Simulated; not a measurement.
The structure in question:

```
CELL_PARAMETERS angstrom
3.27025 0.00000 0.00000
-1.63513 2.83212 0.00000
0.00000 0.00000 16.16138
ATOMIC_POSITIONS crystal
W 0.00000 0.00000 0.50000
Se 0.33333 0.66667 0.60040
Se 0.33333 0.66667 0.39960
```

Give a crystallographic description of this input.

Answer. The formula is WSe2. Counting shared atoms by their share gives 1 W, 2 Se, or 3 atoms. The polyhedra are WSe6 trigonal prisms; they share edges. The W atoms are each bonded to six Se in a trigonal prismatic arrangement at 2.49 Å. The coordination shell of Se holds three W in a trigonal pyramidal arrangement at 2.49 Å. Not all metal-metal contacts are counted. The bonds build WSe2 layers parallel to (001).

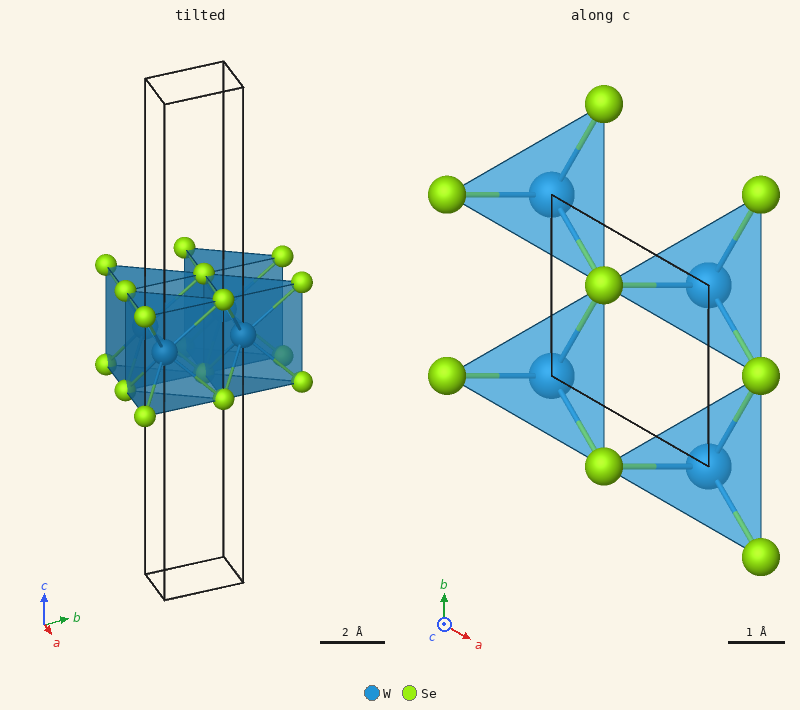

Crystal structure, polyhedral style, seen slightly off an axis and along the c axis. The edges of the simulation cell are marked. A few atoms beyond the faces are included.

Origin of the cell: a structure listed in the Materials Project. The cell was then strained or its atoms displaced on purpose. It went into a calculation with the program.

At this level of theory the run's own cell isn't at rest (force components up to 1.0 eV/Å), so its distances can differ from those at equilibrium, the more so the softer the solid.

Cost: the PBEsol single point behind this (3 atoms in its input) needed 6 s on 2 threads of Arm Neoverse V2, with a peak memory of 0.43 GiB. The command was `dft run input.yaml --threads 2 --pin off --max-ram 5120MiB --backend cpu --events-out ev --progress --plain --runs-dir out`. The host was shared, so the time is rough. The program was a development build.
